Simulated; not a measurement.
A periodic structure is given below.

```
Cs Pb Br
1.0
     5.87000    0.00000    0.00000
     0.00000    5.87000    0.00000
     0.00000    0.00000    5.87000
Cs Pb Br
1 1 3
Direct
  0.00000 0.00000 0.00000
  0.50000 0.50000 0.50000
  0.96167 0.50000 0.42334
  0.50000 0.00000 0.50000
  0.50000 0.50000 0.00000
```

### Characterise the structure given above.

Chemical formula CsPbBr₃. The space group is Pm (No. 6); the lattice is primitive monoclinic. The cell has 5 atoms, namely 1 Cs, 1 Pb, 3 Br. Each Cs is bonded to twelve Br at 3.85 to 4.49 Å. Pb bonds to six Br in a distorted octahedral arrangement at 2.75 to 3.19 Å. Br sits among four Cs and two Pb in a distorted octahedral arrangement (3.85 to 4.49 Å to Cs, 2.75 to 3.19 Å to Pb). The bonds build a three-dimensional framework.

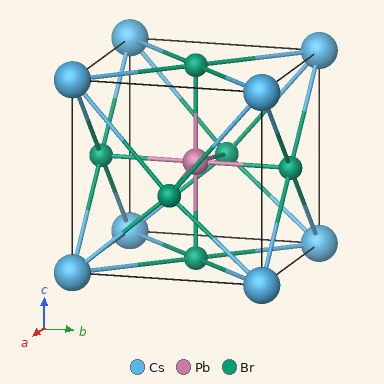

An orthographic ball-and-stick view of the structure, slightly off an axis. Thin lines show the conventional unit cell, with boundary atoms drawn in all their periodic places.

The cell started as a structure as deposited in the Crystallography Open Database. The cell was then strained or its atoms displaced on purpose. The program was used for an electronic-structure calculation on it.

At this level of theory the run's own cell isn't at rest (force components up to 0.7 eV/Å), so its distances can differ from those at equilibrium, the more so the softer the solid.

Run time: the PBEsol single point behind this (5 atoms in its input) took 47 s (wall time) on one thread of Arm Neoverse V2, with a peak memory of 0.59 GiB. The command was `dft run input.yaml --threads 1 --pin off --max-ram 2560MiB --backend cpu --events-out ev --progress --plain --runs-dir out`. The host was shared, so the time is rough. The program was a development build.
